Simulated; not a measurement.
Geometry relaxation, with input and output: Si16C (part 2 of 3)

Si16C (defect cell, 17 atoms in the cell); DFT PBE, scalar-relativistic, plane waves, PAW, no spin polarisation; cutoff 420 eV, 2×2×2 k-mesh, Gaussian smearing of 0.01 eV. The structure derives from an entry of the Crystallography Open Database.

Geometry of the input (Å; fractional positions):
```
0.0000  5.4697  5.4697
5.4697  0.0000  5.4697
5.4697  5.4697  0.0000
Si 0.3750  0.3750  0.3750
Si 0.3750  0.3750  0.8750
Si 0.3750  0.8750  0.3750
Si 0.3735  0.8743  0.8819
Si 0.8750  0.3750  0.3750
Si 0.8785  0.3737  0.8735
Si 0.8797  0.8710  0.3778
Si 0.8884  0.8711  0.8755
Si 0.2500  0.2500  0.2500
Si 0.2483  0.2479  0.7482
Si 0.2589  0.7465  0.2369
Si 0.2476  0.7493  0.7595
Si 0.7503  0.2382  0.2556
Si 0.7402  0.2498  0.7566
Si 0.7419  0.7523  0.2572
Si 0.7500  0.7500  0.7500
C  0.0034  -0.0064  0.0010
```

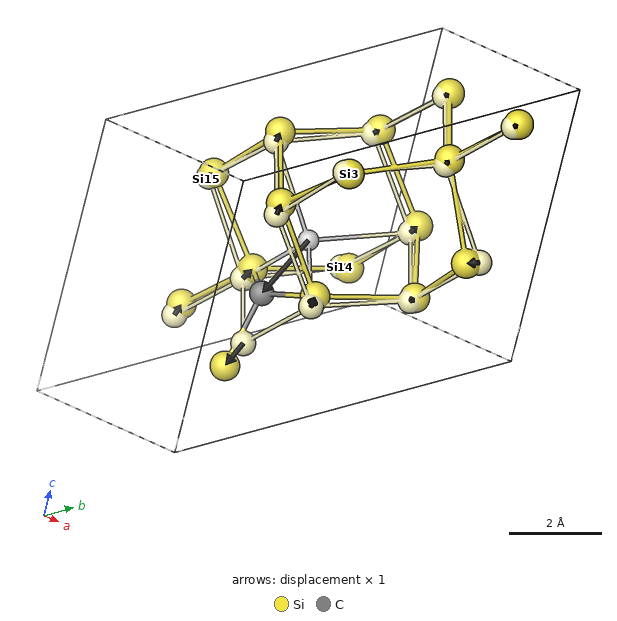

**Figure 1.** Start (faint) and end (solid) with the displacements as black arrows, at true length (ball-and-stick view of the cell of the calculation (origin shifted), seen slightly off an axis). The largest move is that of C17, 1.55 Å. Largest moves by element: C 1.55 Å, Si 0.64 Å. The lattice vectors keep their values. Among the contacts that change: Si6–C17 2.400 → 3.882 Å, Si7–C17 2.380 → 3.567 Å, Si12–C17 2.657 → 1.769 Å, Si8–Si12 2.269 → 2.837 Å. New near contacts form: Si12–C17 (2.66 → 1.77 Å). Among the angles that change: Si16–Si4–C17 177.6° → 131.6°, Si16–Si8–C17 177.4° → 131.8°, Si10–Si4–C17 71.1° → 108.4°. After 15 geometry steps the energy has fallen by 111 meV per atom. Largest force component: 1.3 eV/Å at the start, 0.019 eV/Å at the end. The line search rejected the trial step at point 13 (counted from 0) and went back. (Atoms are counted from 1 in the order of the input.)

```
SCF converged after 5 iterations
Free energy (F): -10419.127294 eV
Harris-Foulkes:  -10419.127294 eV  (|F-HF|=1.11e-8)
Internal energy: -10419.127294 eV  (E = F + TS)
E sigma→0 (E₀):  -10419.127294 eV
Fermi energy:    6.591056 eV
--- Per-component energies (eV) ---
  E_band       = 76.873370
  E_kinetic    = 739.818214
  E_local      = -630.810284  (includes V_loc(G=0)·N_el)
  E_nonlocal   = 442.028643
  E_hartree    = 189.995711
  E_xc         = -931.502316
  E_vxc        = -808.048531  (∫ρ·V_xc dr)
  E_paw        = -8303.679595  (= ΣΔE_a)
  E_vpaw       = -46.108830  (= ΣTr[D̂ρ^β])
  E_aug_tail   = 0.000102  (compensation charges beyond the density's cutoff)
  E_ewald      = -1924.977769
  E_smearing   = -0.000000  (= −TS)
  E_closure    = 0.000000  (closes the sum)
  Σ components = -10419.127294   (vs F -10419.127294, Δ=0.00e0)
--- Forces (eV/Å), atoms counted from 1 ---
  atom   1  Si     0.00296781    -0.00605445     0.00068095
  atom   2  Si     0.00763607    -0.00161767     0.00917414
  atom   3  Si     0.01015016     0.00078376     0.00321733
  atom   4  Si    -0.00348787    -0.00717179    -0.00285581
  atom   5  Si     0.00080187     0.00062640     0.00744444
  atom   6  Si    -0.01055502     0.00271716    -0.00595893
  atom   7  Si    -0.00711304     0.00157245    -0.00395457
  atom   8  Si    -0.00037922    -0.00773751     0.00779364
  atom   9  Si    -0.00030714     0.01282202    -0.01262341
  atom  10  Si    -0.01002083     0.01742372    -0.00126255
  atom  11  Si     0.01148662    -0.00041702     0.00431433
  atom  12  Si     0.00322777    -0.00063659    -0.01851180
  atom  13  Si    -0.00082238    -0.00256033     0.00351515
  atom  14  Si    -0.01318431     0.00926028    -0.01088702
  atom  15  Si     0.01338942     0.00463293     0.00315893
  atom  16  Si     0.01381689    -0.01678758     0.01442438
  atom  17  C     -0.01764226    -0.00697815     0.00226517
  max |Σ_I F_I| component: 1.22e-4 eV/Å
--- Band table (eV; the first three rows and the last of 8) ---
  k-point 0: bands = ["-6.7205", "-4.9812", "-3.5425", "-3.4881", "-3.4114", "-2.6174", "-2.0333", "-1.9125", "-1.6533", "-1.5945", "-1.5543", "-1.0899", "-0.8612", "-0.7944", "-0.6199", "2.0597", "2.4424", "2.9872", "3.0771", "3.4321", "3.4818", "3.5422", "4.0357", "4.3444", "4.8298", "4.8764", "4.9327", "4.9406", "5.1315", "5.1893", "5.3738", "5.7833", "6.0964", "6.1782", "6.2411", "6.6283", "6.9190", "7.0963", "7.2652", "7.3941", "7.4593", "7.4726", "8.1411", "8.5028", "8.6225", "8.6243", "9.0704", "9.1510", "9.1973", "9.4369", "9.4999"]
  k-point 1: bands = ["-6.5801", "-4.9361", "-4.2061", "-3.2582", "-3.2548", "-3.0665", "-3.0275", "-2.8620", "-1.3786", "-0.6855", "-0.4805", "-0.2411", "-0.2202", "-0.0501", "1.2591", "1.7724", "2.2430", "2.4141", "2.5638", "2.6486", "2.6763", "2.7868", "2.9244", "3.4637", "3.9169", "3.9410", "4.0089", "4.1832", "4.2321", "4.8775", "5.3531", "5.3844", "5.4942", "6.4607", "7.2236", "7.3183", "7.6391", "7.6587", "7.8460", "7.9755", "8.0928", "9.0759", "9.1596", "9.6271", "9.6287", "10.1304", "10.4708", "10.5427", "10.5761", "10.7160", "10.7307"]
  k-point 2: bands = ["-6.5772", "-4.9848", "-4.1201", "-3.2951", "-3.2607", "-3.0238", "-3.0214", "-2.8637", "-1.5165", "-0.6720", "-0.5166", "-0.2050", "-0.1794", "-0.0511", "1.3975", "1.7078", "2.2696", "2.4305", "2.4365", "2.6759", "2.6806", "2.7724", "3.1406", "3.5895", "3.7742", "3.8232", "4.0540", "4.1029", "4.1913", "4.8709", "5.3106", "5.3164", "5.6071", "6.5538", "7.1107", "7.3368", "7.5261", "7.7075", "7.7830", "7.9728", "8.0482", "9.0730", "9.2342", "9.6409", "9.6466", "10.2270", "10.3131", "10.5377", "10.5990", "10.7322", "10.8226"]
  k-point 7: bands = ["-6.5680", "-4.9433", "-4.3358", "-3.2380", "-3.1207", "-3.0577", "-2.9843", "-2.9010", "-1.2416", "-0.8868", "-0.3403", "-0.2025", "-0.0468", "0.0169", "0.5913", "1.7550", "2.0576", "2.2779", "2.4899", "2.6157", "2.6893", "2.7550", "3.4156", "3.6227", "3.8711", "3.9269", "4.0585", "4.1767", "4.6541", "5.0123", "5.1850", "5.3137", "5.5764", "6.4304", "7.2658", "7.3378", "7.6404", "7.7333", "7.7807", "7.9173", "8.1215", "8.7421", "9.2955", "9.4328", "9.8089", "10.0307", "10.1666", "10.4794", "10.5224", "10.7692", "10.8035"]
--- Relaxed structure (16 steps of the walk, 15 accepted, 0 SCFs on fresh bases) ---
  F+E_penalty+E_count = -10419.12729407 eV   max|allowed force component| = 1.851e-2 eV/Å
  atoms:
    - { symbol: Si, position: [0.3663958355490852, 0.3931889033320162, 0.37586996899557246] }
    - { symbol: Si, position: [0.39080920005458986, 0.3261730406699138, 0.8922645419090907] }
    - { symbol: Si, position: [0.3730964171288364, 0.8896774096907429, 0.3643001975674077] }
    - { symbol: Si, position: [0.3266883702411041, 0.9019650777918966, 0.8984149578194714] }
    - { symbol: Si, position: [0.8646201117613697, 0.3931107802969691, 0.3762691205233699] }
    - { symbol: Si, position: [0.8569865101155046, 0.40257645055592695, 0.8836521482180146] }
    - { symbol: Si, position: [0.8551477261747342, 0.8885001372351655, 0.4014734135419471] }
    - { symbol: Si, position: [0.8749773108982256, 0.9013927226330739, 0.8984705701070088] }
    - { symbol: Si, position: [0.2376145133625202, 0.263995741917677, 0.2609007600663636] }
    - { symbol: Si, position: [0.2308617278289287, 0.26828911520092535, 0.7488674513500355] }
    - { symbol: Si, position: [0.2288013778134974, 0.7661841560521097, 0.2654916575445614] }
    - { symbol: Si, position: [0.3052786396112307, 0.6807731977043311, 0.7124771288091406] }
    - { symbol: Si, position: [0.7398743786557229, 0.26244740084222123, 0.25820267417576614] }
    - { symbol: Si, position: [0.7521807767338545, 0.26780863751172335, 0.7492861109739243] }
    - { symbol: Si, position: [0.7397534433757922, 0.7661328826547567, 0.26550880576459723] }
    - { symbol: Si, position: [0.7243330193520336, 0.7765905226202245, 0.7760420353484575] }
    - { symbol: C, position: [0.14337551414297123, -0.18103958420967164, -0.10382307661472784] }
```

Trajectory as extended XYZ (Å, eV, eV/Å), 16 frames, from step=1 to step=16:
```
17
Lattice="0.0000 5.4697 5.4697 5.4697 0.0000 5.4697 5.4697 5.4697 0.0000" Properties=species:S:1:pos:R:3:forces:R:3 step=1 energy=-10417.23925
Si    4.1023    4.1023    4.1023   -0.2968   0.1297   0.0456
Si    6.8371    6.8371    4.1023    0.1265  -0.3411  -0.3792
Si    6.8371    4.1023    6.8371    0.1849  -0.1323  -0.4965
Si    9.6063    6.8668    6.8253   -0.2718  -1.1328   0.2351
Si    4.1023    6.8371    6.8371    0.1897  -0.1061  -0.3209
Si    6.8217    9.5831    6.8491   -0.2486   0.3602  -1.0329
Si    6.8305    6.8781    9.5759   -0.8696  -0.3524   0.3688
Si    9.5535    9.6478    9.6237    1.2913  -0.3533  -0.3248
Si    2.7348    2.7348    2.7348    0.0065  -0.0204  -0.1534
Si    5.4484    5.4508    2.7142    0.2338   0.2632   0.2859
Si    5.3785    2.7115    5.4990    1.2811   0.7508  -0.6549
Si    8.2525    5.5082    5.4527   -0.8240   0.1594   0.6264
Si    2.7011    5.5024    5.4069    0.2890  -0.2625   0.6436
Si    5.5046    8.1872    5.4152   -0.6456   0.3447   0.6158
Si    5.5218    5.4650    8.1732   -0.5599   0.2959   0.4145
Si    8.2045    8.2045    8.2045    0.1961   0.4004   0.1930
C    -0.0296    0.0238   -0.0163   -0.0824  -0.0034  -0.0660
17
Lattice="0.0000 5.4697 5.4697 5.4697 0.0000 5.4697 5.4697 5.4697 0.0000" Properties=species:S:1:pos:R:3:forces:R:3 step=2 energy=-10417.57560
Si    4.0889    4.1132    4.0984   -0.0063   0.0034  -0.0317
Si    6.8377    6.8422    4.0990    0.0573  -0.1816  -0.1577
Si    6.8319    4.1172    6.8347    0.0731  -0.0759  -0.2417
Si    9.6140    6.8346    6.8087    0.0892  -0.4889  -0.0958
Si    4.1025    6.8277    6.8349    0.0116  -0.0282  -0.0977
Si    6.8024    9.6018    6.7942   -0.2621   0.2022  -0.4096
Si    6.8140    6.8455    9.5942   -0.4675  -0.2120   0.2590
Si    9.6093    9.6298    9.6271    0.5170  -0.0020   0.0215
Si    2.7327    2.7374    2.7153   -0.0204   0.0418   0.0596
Si    5.4710    5.4608    2.7284    0.0219   0.1198   0.2249
Si    5.4383    2.7451    5.4732    0.3494   0.3938  -0.1873
Si    8.2194    5.4875    5.4612   -0.3357   0.1197   0.2287
Si    2.7229    5.4925    5.4445    0.2053  -0.1176   0.1600
Si    5.4712    8.1766    5.4535   -0.1035   0.0211   0.1577
Si    5.4887    5.4793    8.1895   -0.1200   0.0881   0.1446
Si    8.2029    8.2263    8.2071    0.1369   0.1116   0.0212
C    -0.0404    0.0252   -0.0268   -0.1463   0.0047  -0.0556
17
Lattice="0.0000 5.4697 5.4697 5.4697 0.0000 5.4697 5.4697 5.4697 0.0000" Properties=species:S:1:pos:R:3:forces:R:3 step=3 energy=-10417.71129
Si    4.0878    4.1587    4.0749    0.0287   0.0215   0.0128
Si    6.8802    6.7962    4.0742   -0.0505   0.0667   0.0259
Si    6.8678    4.1776    6.8571   -0.0704  -0.0445   0.0099
Si    9.6852    6.8377    6.7371    0.1841  -0.0820  -0.0588
Si    4.0958    6.7941    6.8775   -0.0503   0.0178   0.0005
Si    6.7200    9.6173    6.6991    0.0829  -0.0058   0.2142
Si    6.7550    6.8355    9.6907    0.0430  -0.0587  -0.1309
Si    9.6705    9.5585    9.6548    0.1348   0.2198   0.0838
Si    2.7361    2.7563    2.7251    0.0769  -0.0251   0.0298
Si    5.4807    5.4840    2.7278    0.0237  -0.0502  -0.0538
Si    5.4855    2.8939    5.4661   -0.0636  -0.0844   0.0671
Si    8.2436    5.4764    5.4592    0.0315   0.0375   0.0327
Si    2.7514    5.4836    5.4741   -0.0917   0.0016  -0.0054
Si    5.4676    8.0606    5.4632    0.1202  -0.0172   0.0117
Si    5.4788    5.4826    8.2483    0.1183   0.0156  -0.0919
Si    8.1862    8.2167    8.1829   -0.3404  -0.0343  -0.1315
C    -0.1848    0.0132   -0.0752   -0.1773   0.0218  -0.0161
17
Lattice="0.0000 5.4697 5.4697 5.4697 0.0000 5.4697 5.4697 5.4697 0.0000" Properties=species:S:1:pos:R:3:forces:R:3 step=4 energy=-10417.77151
Si    4.0950    4.1638    4.0988    0.0199  -0.0074   0.0199
Si    6.8918    6.8162    4.0910    0.0132   0.0722   0.0510
Si    6.8821    4.1458    6.8419    0.0077   0.0215   0.0667
Si    9.7113    6.8120    6.7453    0.1995   0.0449   0.0303
Si    4.0920    6.8027    6.8553    0.0109   0.0317   0.0234
Si    6.7178    9.6327    6.7297    0.2106  -0.1380   0.2416
Si    6.7382    6.8085    9.6667    0.1625   0.0655  -0.1277
Si    9.6944    9.5850    9.6448    0.1055   0.0686  -0.0389
Si    2.7620    2.7576    2.7370    0.0061  -0.0308  -0.0124
Si    5.4950    5.4881    2.7656   -0.0546   0.0004  -0.0414
Si    5.4931    2.8711    5.4614   -0.0785  -0.0775   0.0561
Si    8.2474    5.4790    5.4679    0.0153  -0.0271  -0.0614
Si    2.7338    5.4828    5.4785   -0.1195   0.0216  -0.0560
Si    5.4812    8.0852    5.4734    0.0101  -0.0070  -0.0655
Si    5.4894    5.4787    8.1957    0.0058  -0.0742  -0.1326
Si    8.1594    8.2087    8.1723   -0.2534  -0.0018  -0.0365
C    -0.2767    0.0249   -0.0884   -0.2610   0.0373   0.0836
17
Lattice="0.0000 5.4697 5.4697 5.4697 0.0000 5.4697 5.4697 5.4697 0.0000" Properties=species:S:1:pos:R:3:forces:R:3 step=5 energy=-10417.91071
Si    4.0997    4.1641    4.1345   -0.0212  -0.0475   0.0048
Si    6.9103    6.8455    4.1148    0.0854   0.0085  -0.0115
Si    6.9165    4.1131    6.8196    0.1266   0.0417   0.0433
Si    9.7570    6.7907    6.7715    0.1707   0.2733   0.2129
Si    4.0842    6.8164    6.8113    0.0476   0.0300  -0.0202
Si    6.7478    9.6195    6.8075    0.1911  -0.3084   0.1313
Si    6.7227    6.7847    9.6132    0.2077   0.3338  -0.2315
Si    9.7390    9.6238    9.6135    0.1980  -0.2107  -0.2180
Si    2.7955    2.7535    2.7454   -0.0222   0.0034  -0.0219
Si    5.5130    5.4851    2.8151   -0.0041   0.0433   0.0244
Si    5.5069    2.8393    5.4602    0.0275  -0.0315  -0.0203
Si    8.2711    5.4858    5.4671   -0.1337  -0.0432  -0.0749
Si    2.6873    5.4804    5.4759   -0.0449  -0.0036  -0.0167
Si    5.5029    8.1261    5.4790   -0.0337   0.0959  -0.0362
Si    5.5041    5.4737    8.1020   -0.0397  -0.1058   0.0216
Si    8.1186    8.1922    8.1741    0.1889  -0.0346   0.1812
C    -0.4693    0.0488   -0.0676   -0.9440  -0.0445   0.0317
17
Lattice="0.0000 5.4697 5.4697 5.4697 0.0000 5.4697 5.4697 5.4697 0.0000" Properties=species:S:1:pos:R:3:forces:R:3 step=6 energy=-10418.22310
Si    4.1010    4.1637    4.1480   -0.0601   0.0033  -0.0053
Si    6.9216    6.8592    4.1186    0.0321  -0.0603  -0.0628
Si    6.9377    4.1049    6.8177    0.0906   0.0381   0.0100
Si    9.7750    6.8001    6.7918    0.1623   0.0421   0.1930
Si    4.0893    6.8186    6.7924   -0.0432  -0.0226  -0.0472
Si    6.7835    9.5850    6.8519    0.1349  -0.1037   0.0115
Si    6.7382    6.8047    9.5731    0.2613   0.2302  -0.1470
Si    9.7599    9.6223    9.5910    0.1517  -0.0409  -0.2410
Si    2.8126    2.7503    2.7446    0.0338   0.0124  -0.0039
Si    5.5254    5.4813    2.8294    0.0750  -0.0223  -0.0209
Si    5.5212    2.8320    5.4577    0.1337  -0.0703  -0.1332
Si    8.2718    5.4868    5.4609   -0.4421   0.0040  -0.0464
Si    2.6629    5.4808    5.4741   -0.0221  -0.0113  -0.0034
Si    5.5142    8.1445    5.4798    0.1323   0.0744   0.1204
Si    5.5128    5.4689    8.0750    0.0432   0.0291   0.1195
Si    8.1446    8.1873    8.1954    0.3177  -0.0697   0.1404
C    -0.6642    0.0524   -0.0645   -1.0010  -0.0324   0.1163
17
Lattice="0.0000 5.4697 5.4697 5.4697 0.0000 5.4697 5.4697 5.4697 0.0000" Properties=species:S:1:pos:R:3:forces:R:3 step=7 energy=-10418.48151
Si    4.1020    4.1620    4.1509    0.0057  -0.0954  -0.0117
Si    6.9155    6.8661    4.1042   -0.0146   0.0345  -0.0114
Si    6.9370    4.0989    6.8248   -0.0065  -0.0015   0.0028
Si    9.7893    6.7917    6.8023    0.3308   0.2230   0.0518
Si    4.0922    6.8173    6.7838    0.0266   0.0661   0.0180
Si    6.8250    9.5635    6.8732    0.0754   0.0101  -0.0432
Si    6.7871    6.8344    9.5440    0.1857   0.0515  -0.0170
Si    9.7741    9.6299    9.5789    0.3501  -0.1560   0.0608
Si    2.8221    2.7499    2.7429    0.0931  -0.0111  -0.0291
Si    5.5397    5.4660    2.8278    0.0391  -0.0485  -0.0219
Si    5.5403    2.8187    5.4420   -0.0293  -0.0752   0.0273
Si    8.2204    5.4890    5.4563   -1.1591  -0.0224  -0.0160
Si    2.6599    5.4799    5.4716    0.0560   0.0041  -0.0072
Si    5.5330    8.1588    5.4927   -0.0343   0.0559  -0.0583
Si    5.5283    5.4839    8.0818    0.0208   0.0591   0.0608
Si    8.1996    8.1861    8.2047    0.2851   0.0084   0.0269
C    -0.8582    0.0465   -0.0449   -0.2250  -0.1025  -0.0325
17
Lattice="0.0000 5.4697 5.4697 5.4697 0.0000 5.4697 5.4697 5.4697 0.0000" Properties=species:S:1:pos:R:3:forces:R:3 step=8 energy=-10418.72360
Si    4.1216    4.1401    4.1466    0.0322   0.0007  -0.0409
Si    6.8808    6.8996    4.0655   -0.0365  -0.0556   0.0410
Si    6.9005    4.0696    6.8586   -0.0560   0.0800  -0.0148
Si    9.8109    6.7885    6.7853    0.3545  -0.1326  -0.0008
Si    4.1187    6.8269    6.7868    0.0295  -0.0272   0.0773
Si    6.8798    9.5490    6.8796    0.0461   0.0816   0.0088
Si    6.8644    6.8645    9.5241    0.0588  -0.0975   0.0541
Si    9.7990    9.6352    9.6096    0.3976  -0.0966  -0.1376
Si    2.8451    2.7472    2.7362    0.0338  -0.0095  -0.0237
Si    5.5493    5.4474    2.8099    0.0549   0.0043  -0.0574
Si    5.5567    2.7942    5.4295    0.0868  -0.0150   0.0134
Si    8.0564    5.4882    5.4555   -0.5986   0.0337   0.0220
Si    2.6984    5.4795    5.4694   -0.0086   0.0156  -0.0209
Si    5.5475    8.1776    5.5026    0.0795  -0.0566  -0.0523
Si    5.5407    5.5030    8.1166    0.0955   0.0111   0.0107
Si    8.2890    8.1991    8.2077    0.0595   0.0506  -0.0848
C    -1.0511    0.0328   -0.0467   -0.6292   0.2132   0.2057
```

Run time: a run of the PBE relaxation behind this (17 atoms in its input) took 93 s on 2 threads of Intel Xeon at 2.7 GHz, with a peak memory of 0.68 GiB. Launch command: `dft run input.yaml --threads 2 --pin off --max-ram 5120MiB --backend cpu --events-out ev --progress --plain --runs-dir out`. The host was shared, and the program was a development build.
